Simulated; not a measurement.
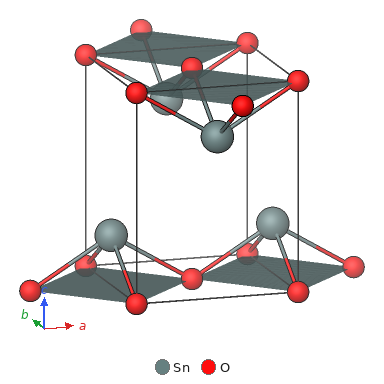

System: SnO, space group P4/nmm (No. 129). The picture shows the cell.

Structure:
```xyz
4
Lattice="3.8137 0.0000 0.0000 0.0000 3.8137 0.0000 0.0000 0.0000 4.8869" Properties=species:S:1:pos:R:3 pbc="T T T"
Sn    1.9068    0.0000    3.7367
Sn    0.0000    1.9068    1.1503
O     0.0000    0.0000    0.0000
O     1.9068    1.9068    0.0000
```

Method: plane-wave DFT, no spin polarisation; elastic constants in Voigt order on the axes of the given cell. Level: PBE.

- k mesh: 5×5×5
- occupations: fixed
- potentials: built-in PAW
- wave cutoff: 420 eV
- density cutoff: 1680 eV
- program settings: xc grid level 2, xc grid task forces

Describe the result: the Young's modulus as a function of direction in the xy, xz and yz planes.

Over all directions E runs from 14.8 to 170.7 GPa, a ratio of 12, a strong anisotropy. E is 14.8 GPa along x, 14.8 GPa along y and 33.7 GPa along z, and 76.5 GPa along the body diagonal x + y + z. The Hill averages are K = 44.0 GPa and G = 23.5 GPa; K/G = 1.87.

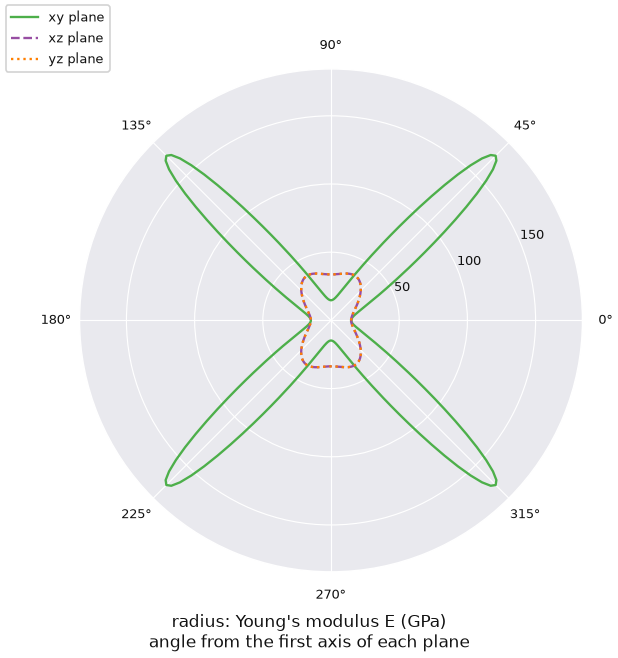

A run of the PBE elastic-constant calculation behind this (4 atoms in its input) needed 90 s on one thread of Intel Xeon at 2.3 GHz, with a peak memory of 0.43 GiB. Launch command: `dft run input.yaml --threads 1 --pin off --max-ram 3584MiB --backend cpu --events-out ev --progress --plain --runs-dir out`. The host was shared with other jobs. The program was a development build.
